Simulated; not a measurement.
## Band-structure calculation, with input and output: Ga2O3

Ga2O3 (R-3c, 10 atoms in the cell), computed with DFT PBE, scalar-relativistic, plane waves, PAW, no spin polarisation.

The structure comes from a database or a generator, so it may or may not be a known phase. Figures and captions count atoms from 1; the log counts them from 0 in places.

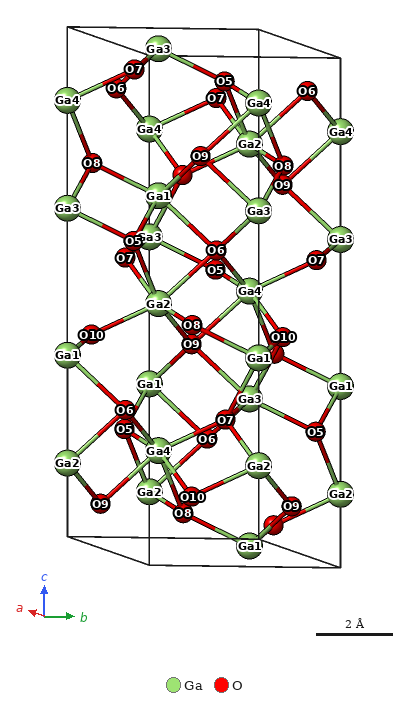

*The structure as given in the input (ball-and-stick view of the cell 3 times as large as that of the calculation, set on its symmetry axes, seen at an oblique angle; atoms are numbered from 1 in the order of the input).*

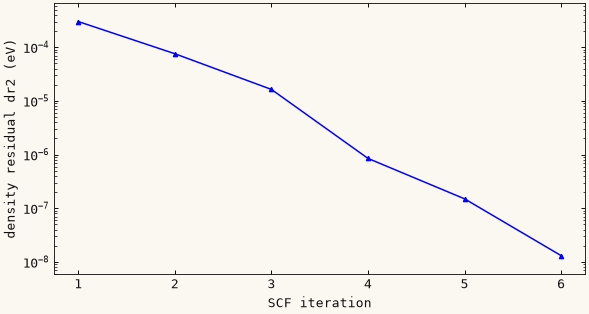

*Convergence of the self-consistent field: density residual dr2 against the SCF iteration.*

The residual falls at every step.

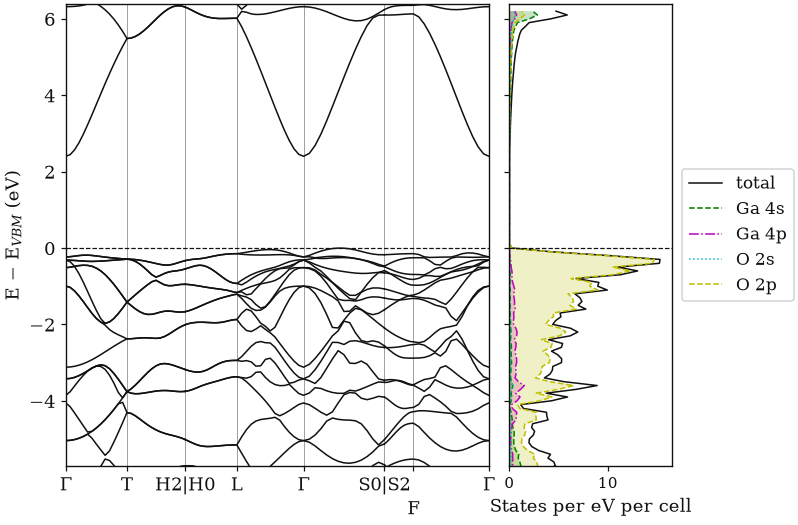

*Band structure along Γ–T–H2|H0–L–Γ–S0|S2–F–Γ and density of states (projected on Löwdin-orthogonalised atomic shells), with energies from the valence-band top.*

There is a gap of 2.40 eV on this path, indirect, from between Γ and S0 to Γ.

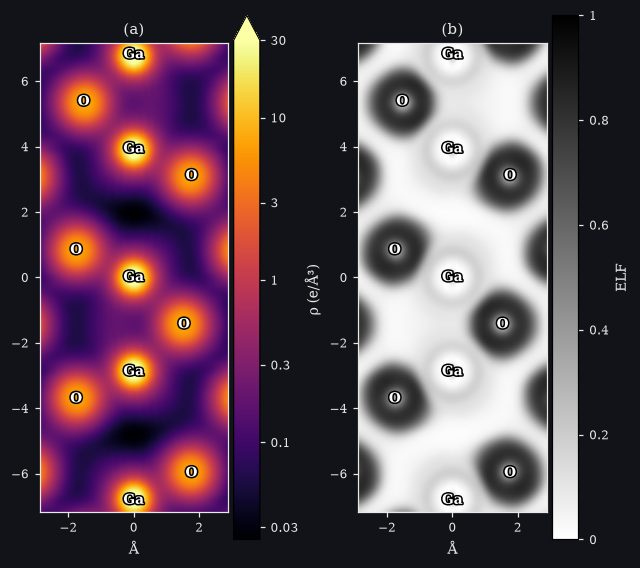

*(a) valence pseudo-density; (b) ELF on the (010) plane of the conventional cell.*

The section cuts through Ga and O sites. Ga–O (1.95 Å): ρ is about 0.66 e/Å³ halfway; the ELF is about 0.35 at the midpoint. Ga–O (2.10 Å): the density is about 0.47 e/Å³ at the midpoint; the ELF is about 0.25 at the midpoint. Away from the nuclei the density in this plane falls to 0.03 e/Å³ at its lowest. The plotted fields are those of the smooth pseudo-waves, so they aren't physical inside the PAW spheres.

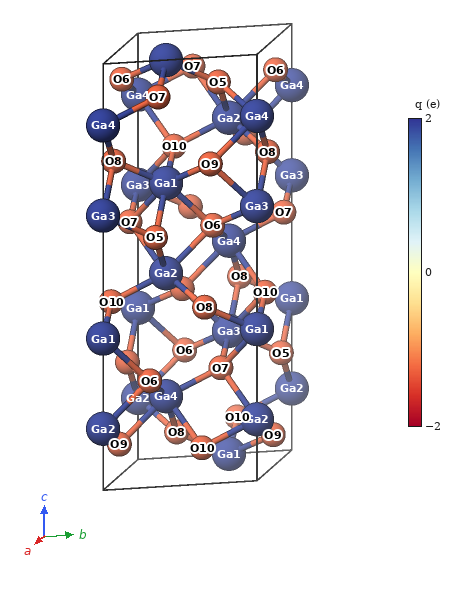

*Bader charges, as the colour of each atom (ball-and-stick view of the cell 3 times as large as that of the calculation, set on its symmetry axes, seen slightly off an axis; atoms are numbered from 1 in the order of the input).*

By element: Ga +1.89 and O −1.26 e.

The input that produced these results follows, with the program's output.

### The input
```yaml
crystal:
  lattice:
    - [2.5286557284, 1.4599200655, 4.541694102]
    - [-2.5286557284, 1.4599200655, 4.541694102]
    - [0.0, -2.919840131, 4.541694102]
  atoms:
    - { symbol: Ga, position: [0.3557656956, 0.3557656956, 0.3557656956] }
    - { symbol: Ga, position: [0.1442343044, 0.1442343044, 0.1442343044] }
    - { symbol: Ga, position: [0.6442343044, 0.6442343044, 0.6442343044] }
    - { symbol: Ga, position: [0.8557656956, 0.8557656956, 0.8557656956] }
    - { symbol: O, position: [0.5531629561, 0.9468370439, 0.25] }
    - { symbol: O, position: [0.25, 0.5531629561, 0.9468370439] }
    - { symbol: O, position: [0.9468370439, 0.25, 0.5531629561] }
    - { symbol: O, position: [0.4468370439, 0.0531629561, 0.75] }
    - { symbol: O, position: [0.75, 0.4468370439, 0.0531629561] }
    - { symbol: O, position: [0.0531629561, 0.75, 0.4468370439] }
basis:
  ecutwfc: 420
kpoints:
  mp_grid: { grid: [6, 6, 6] }
  band_path:
    path:
      - [[0.0, 0.0, 0.0], [0.5, 0.5, 0.5], [0.76444731, 0.23555269, 0.5]]
      - [[0.5, -0.23555269, 0.23555269], [0.5, 0.0, 0.0], [0.0, 0.0, 0.0], [0.36777635, -0.36777635, 0.0]]
      - [[0.63222365, 0.0, 0.36777635], [0.5, 0.0, 0.5], [0.0, 0.0, 0.0]]
    npoints: 14
hamiltonian:
  xc: pbe
scf:
  occupations: { method: gaussian, width: 0.02 }
  n_extra_bands: 25
output:
  forces: true
  stress: true
  eigenvalues: true
  populations: true
  dos: { projected: true, de: 0.02, nscf_kmesh: { grid: [9, 9, 9] } }
  bader: true
  write_density: true
  write_potential: true
  elf: true
  volumetric_format: npy
```

Launch command:
```bash
dft run input.yaml --threads 1 --pin off --max-ram 2560MiB --backend cpu --events-out ev --progress --plain --runs-dir out
```

### Output
```
scf.n_extra_bands = 25 over 44 filled bands (N_el = 88.0): the run solves 69 bands
Engine: dft, x86_64-unknown-linux-gnu
Pseudopotentials: kind: paw
Pseudopotential: Ga, paw, valence charge 13, recommended cutoff 420 eV (normal), Ga.paw
Pseudopotential: O, paw, valence charge 6, recommended cutoff 420 eV (normal), O.paw
Functional definition: PBE
  parameter kappa = 0.804
  parameter beta = 0.06672455060314922
  exchange = pbe_x(kappa = kappa, mu = beta*pi^2/3)
  correlation = pbe_c(beta = beta)
Crystal: 10 atoms, lattice volume = 100.598 Å³
Basis set: ecut = 420 eV, 1929 PW (Γ), exchange–correlation on 80×80×80 points (8 copies of the dense FFT grid, shifted against one another)
Bands: 69, of which v1, the nominal top of the filled ones, is band 44 counted from 1 (43 counted from 0)
Symmetry: 12 space group operations
Space group: R-3c (ITA 167), of the structure as read, at distance tolerance 4.7e-5 Å
k-points: 32 of 216
Non-local potential: Ga, projectors of the file, l = 0: 2, l = 1: 2, l = 2: 3, l = 3: 1
Non-local potential: O, projectors of the file, l = 0: 2, l = 1: 2, l = 2: 1
PAW form: soft (Blöchl's): semilocal exchange-correlation on the pseudo side does not see the compensation charge
PAW one-centre angular grid: Ga, 590 points (default); XC on 64 Gauss nodes
PAW one-centre angular grid: O, 110 points (default); XC on 64 Gauss nodes
Initial density: superposition of atomic densities (neutral atoms: chi_scale 0, normalization atom), corrected by the library's trained network
Initial wavefunctions: pseudopotential atomic-orbital guess
Functional: x = pbe(κ = 0.804, μ = 0.2195149727645171), c = pbe(β = 0.06672455060314922)
SCF iter   1: F=—  HF=-18539.813116 eV  |F-HF|=—  |Δ(HF+E_count)|=         —  Δρ=1.07e-3  dr2=3.02e-4  ethr=1.77e-3  ⟨swp⟩=6.0  Hψ=9128  notcnv=0  defer=37
preconditioner: auto → Resta (q_TF=auto, 2.668 Å⁻¹)  ε∞=3.5  [insulator: Δε(μ)=2.398 eV  Ē_g=21.862 eV  σ=0.020 eV  W_gap=1.00  n_scr=26 (ndim 8)  ℏωp=34.7 eV  f_vac=0.018  D(μ)=0.00/eV (n_scr^D=0)  ε∞_Penn≈3.5]
SCF iter   2: F=—  HF=-18539.813734 eV  |F-HF|=—  |Δ(HF+E_count)|=   6.17e-4  Δρ=5.79e-4  dr2=7.59e-5  ethr=3.44e-7  ⟨swp⟩=2.9  Hψ=4134  notcnv=0  defer=222
SCF iter   3: F=—  HF=-18539.814119 eV  |F-HF|=—  |Δ(HF+E_count)|=   3.86e-4  Δρ=2.23e-4  dr2=1.64e-5  ethr=8.62e-8  ⟨swp⟩=2.0  Hψ=2984  notcnv=0  defer=222
SCF iter   4: F=—  HF=-18539.814168 eV  |F-HF|=—  |Δ(HF+E_count)|=   4.86e-5  Δρ=4.24e-5  dr2=8.50e-7  ethr=1.86e-8  ⟨swp⟩=2.0  Hψ=2993  notcnv=0  defer=222
SCF iter   5: F=—  HF=-18539.814170 eV  |F-HF|=—  |Δ(HF+E_count)|=   1.96e-6  Δρ=1.59e-5  dr2=1.50e-7  ethr=9.65e-10  ⟨swp⟩=2.0  Hψ=2971  notcnv=0  defer=222
SCF iter   6: F=-18539.814170 eV  HF=-18539.814170 eV  |F-HF|=3.77e-9  |Δ(HF+E_count)|=   4.90e-7  Δρ=4.35e-6  dr2=1.31e-8  ethr=1.14e-10  ⟨swp⟩=13.8  Hψ=16093  notcnv=0
SCF 1 converged in 6 iterations: F = -18539.814170 eV  dr2 = 1.31e-8
  greatest PAW one-centre occupation: 0.998 electrons in one spin orbital (limit 2), on the Ga atom at site 2 (counted from 0), in its partial waves of l = 2
NSCF: frozen V_eff on 101 k-points
NSCF: frozen V_eff on 85 k-points
SCF converged after 6 iterations
Free energy (F): -18539.814170 eV
Harris-Foulkes:  -18539.814170 eV  (|F-HF|=3.77e-9)
Internal energy: -18539.814170 eV  (E = F + TS)
E sigma→0 (E₀):  -18539.814170 eV
Fermi energy:    9.796416 eV
--- Per-component energies (eV) ---
  E_band       = -38.950033
  E_kinetic    = 1517.071705
  E_local      = -8664.844018  (includes V_loc(G=0)·N_el)
  E_nonlocal   = 2022.697798
  E_hartree    = 3902.821004
  E_xc         = -711.185290
  E_vxc        = -788.848294  (∫ρ·V_xc dr)
  E_paw        = -8946.026322  (= ΣΔE_a)
  E_vpaw       = -1930.687481  (= ΣTr[D̂ρ^β])
  E_aug_tail   = 0.014256  (compensation charges beyond the density's cutoff)
  E_ewald      = -7660.363303
  E_smearing   = -0.000000  (= −TS)
  E_closure    = 0.000000  (closes the sum)
  Σ components = -18539.814170   (vs F -18539.814170, Δ=0.00e0)
--- Forces (eV/Å), atoms counted from 1 ---
  atom   1  Ga    -0.00000000     0.00000000     0.00953495
  atom   2  Ga    -0.00000000    -0.00000000    -0.00953495
  atom   3  Ga     0.00000000    -0.00000000    -0.00953495
  atom   4  Ga     0.00000000     0.00000000     0.00953495
  atom   5  O     -0.00042464     0.00000000     0.00000000
  atom   6  O      0.00021232    -0.00036775    -0.00000000
  atom   7  O      0.00021232     0.00036775     0.00000000
  atom   8  O      0.00042464    -0.00000000     0.00000000
  atom   9  O     -0.00021232     0.00036775     0.00000000
  atom  10  O     -0.00021232    -0.00036775    -0.00000000
  max |Σ_I F_I| component: 4.61e-18 eV/Å
--- Stress (GPa, compression-positive) ---
        0.013771       0.000000       0.000000
       -0.000000       0.013771      -0.000000
        0.000000      -0.000000       0.006387
  P = ⅓ Tr σ = 0.0113 GPa (0.113 kbar)
--- Band table (eV; the first three rows and the last of 32) ---
  k-point 0: bands = ["-10.0753", "-8.2356", "-8.2356", "-8.2005", "-8.1848", "-8.1848", "-4.1455", "-4.1455", "-4.0662", "-4.0662", "-4.0052", "-3.9697", "-3.9318", "-3.9318", "-3.9019", "-3.9019", "-3.8588", "-3.8588", "-3.7899", "-3.7899", "-3.7896", "-3.7894", "-3.5619", "-3.5619", "-3.0055", "-3.0055", "1.5875", "2.2705", "3.5547", "3.5547", "4.5408", "4.7403", "5.1723", "5.1723", "5.4762", "7.6005", "7.6005", "8.0823", "8.0823", "8.2790", "8.2790", "8.2833", "8.3633", "8.3633", "10.9971", "14.9138", "15.1685", "17.1161", "18.4492", "18.4530", "18.4530", "19.3104", "19.4998", "19.4998", "20.5710", "21.2821", "21.2821", "21.8522", "22.2082", "22.2082", "24.9087", "24.9226", "24.9226", "26.3165", "26.9438", "27.8628", "27.8628", "28.9073", "28.9073"]
  k-point 1: bands = ["-9.9578", "-8.3485", "-8.2460", "-8.2402", "-8.1964", "-8.1727", "-4.1305", "-4.1301", "-4.0622", "-4.0589", "-4.0049", "-3.9729", "-3.9266", "-3.9263", "-3.9111", "-3.9054", "-3.8688", "-3.8619", "-3.8039", "-3.7929", "-3.7881", "-3.7341", "-3.5938", "-3.5586", "-3.1078", "-3.0391", "1.7443", "2.2358", "3.1573", "4.0325", "4.2222", "4.9909", "5.3509", "5.7667", "6.0449", "6.8519", "7.4967", "7.6209", "7.8437", "8.0598", "8.0745", "8.1557", "8.4230", "8.5239", "11.8679", "14.8198", "15.4775", "16.7666", "17.5383", "18.2740", "19.1250", "19.2190", "19.9455", "20.0996", "20.3932", "21.0905", "21.1816", "21.6980", "22.0858", "22.3319", "24.0657", "24.9105", "25.1893", "25.8213", "26.5240", "26.7296", "27.4953", "27.9704", "28.9553"]
  k-point 2: bands = ["-9.6295", "-8.6934", "-8.2756", "-8.2628", "-8.2067", "-8.1869", "-4.1063", "-4.0884", "-4.0483", "-4.0402", "-4.0022", "-3.9803", "-3.9430", "-3.9371", "-3.9122", "-3.9082", "-3.8760", "-3.8604", "-3.8256", "-3.7943", "-3.7853", "-3.6878", "-3.5835", "-3.5348", "-3.2979", "-3.1573", "2.0593", "2.5348", "2.6369", "4.0969", "4.7720", "5.4039", "5.4529", "6.1475", "6.5375", "6.6852", "6.9582", "7.0444", "7.6242", "7.6467", "7.9035", "7.9792", "8.4122", "8.5374", "13.3393", "14.7095", "15.3563", "15.9649", "17.5677", "17.9245", "19.0784", "19.7166", "19.9405", "20.2022", "20.7593", "20.8562", "21.0520", "21.6719", "21.9913", "22.7651", "23.6224", "23.8619", "24.6427", "24.8347", "25.6708", "26.4511", "27.5325", "27.6940", "28.8607"]
  k-point 31: bands = ["-9.2489", "-9.2489", "-8.2125", "-8.2125", "-8.2125", "-8.2125", "-4.0715", "-4.0715", "-4.0715", "-4.0715", "-4.0556", "-4.0556", "-3.9433", "-3.9433", "-3.9433", "-3.9433", "-3.8030", "-3.8030", "-3.8030", "-3.8030", "-3.7355", "-3.7355", "-3.3619", "-3.3619", "-3.3619", "-3.3619", "2.5698", "2.5698", "4.2888", "4.2888", "4.8363", "4.8363", "4.8363", "4.8363", "6.2185", "6.2185", "7.1806", "7.1806", "7.1806", "7.1806", "8.3041", "8.3041", "8.3041", "8.3041", "14.0790", "14.0790", "16.0858", "16.0858", "17.8019", "17.8019", "19.8368", "19.8368", "19.8368", "19.8368", "21.2606", "21.2606", "21.2606", "21.2606", "21.5764", "21.5764", "23.6834", "23.6834", "25.4867", "25.4867", "25.4867", "25.4867", "29.2072", "29.2072", "29.2072"]
--- Löwdin populations: 10 sites ---
  site symbol       q [e]
     0     Ga     11.9871
     1     Ga     11.9871
     2     Ga     11.9871
     3     Ga     11.9871
     4      O      6.6330
     5      O      6.6330
     6      O      6.6330
     7      O      6.6330
     8      O      6.6330
     9      O      6.6330
  spilling = 0.002881 (of n_electrons = 88.000000)
--- Bader charges: 10 sites ---
  site symbol  charge [e]  shift [e]
     0     Ga      1.8929     0.0101
     1     Ga      1.8929     0.0101
     2     Ga      1.8929     0.0101
     3     Ga      1.8929     0.0101
     4      O     -1.2619     0.0068
     5      O     -1.2619     0.0068
     6      O     -1.2620     0.0068
     7      O     -1.2620     0.0068
     8      O     -1.2620     0.0068
     9      O     -1.2620     0.0068
  estimated error of the sums over rays = 3.3e-4 e
```

### File bader_charges.tsv
```
# site	symbol	x_ang	y_ang	z_ang	partial_charge_e	electrons	volume_ang3	relative_density_drop	shared_charge_e	partial_wave_shift_e
# quadrature_error_electrons = 3.3e-4
0	Ga	0.0000	0.0000	4.8473	1.89293	29.10707	7.70	-	1.89293	0.01013
1	Ga	0.0000	0.0000	1.9652	1.89293	29.10707	7.70	-	1.89293	0.01013
2	Ga	0.0000	0.0000	8.7777	1.89294	29.10706	7.70	-	1.89294	0.01013
3	Ga	0.0000	0.0000	11.6599	1.89292	29.10708	7.70	-	1.89292	0.01013
4	O	-0.9955	1.4599	7.9480	-1.26194	9.26194	11.63	-	-1.26194	0.00675
5	O	-0.7666	-1.5921	7.9480	-1.26193	9.26193	11.63	-	-1.26193	0.00675
6	O	1.7621	0.1321	7.9480	-1.26195	9.26195	11.63	-	-1.26195	0.00675
7	O	0.9955	-1.4599	5.6771	-1.26197	9.26197	11.63	-	-1.26197	0.00675
8	O	0.7666	1.5921	5.6771	-1.26196	9.26196	11.63	-	-1.26196	0.00675
9	O	-1.7621	-0.1321	5.6771	-1.26197	9.26197	11.63	-	-1.26197	0.00675
```

### File populations.tsv
```
# site	symbol	l	j	q
# orbitals = lowdin
# n_electrons = 88.000000
# spilling = 0.002881
0	Ga	0_4S	-	0.741063
0	Ga	1_4P	-	1.254305
0	Ga	2_3D	-	9.991708
1	Ga	0_4S	-	0.741063
1	Ga	1_4P	-	1.254305
1	Ga	2_3D	-	9.991708
2	Ga	0_4S	-	0.741063
2	Ga	1_4P	-	1.254305
2	Ga	2_3D	-	9.991708
3	Ga	0_4S	-	0.741063
3	Ga	1_4P	-	1.254305
3	Ga	2_3D	-	9.991708
4	O	0_2S	-	1.671830
4	O	1_2P	-	4.961204
5	O	0_2S	-	1.671830
5	O	1_2P	-	4.961204
6	O	0_2S	-	1.671830
6	O	1_2P	-	4.961204
7	O	0_2S	-	1.671830
7	O	1_2P	-	4.961204
8	O	0_2S	-	1.671830
8	O	1_2P	-	4.961204
9	O	0_2S	-	1.671830
9	O	1_2P	-	4.961204
```

### Results in brief

| quantity | value |
| --- | --- |
| outcome | converged |
| space group (tolerance 0.01 Å) | R-3c (167) |
| electrons treated | 88 |
| free energy | −18539.8142 eV |
| Fermi energy | 9.796 eV |
| gap on the k-point mesh | 2.40 eV |
| gap on the band path | 2.40 eV |
| pressure | 0.01 GPa |
| largest force (length of the vector) | 0.010 eV/Å |
| hardware | 1 thread of Intel Xeon @ 2.50GHz (Skylake/Cascade Lake), 128 GiB of memory available, shared host |
| wall time | 3.1 min |
| peak memory | 0.69 GiB |
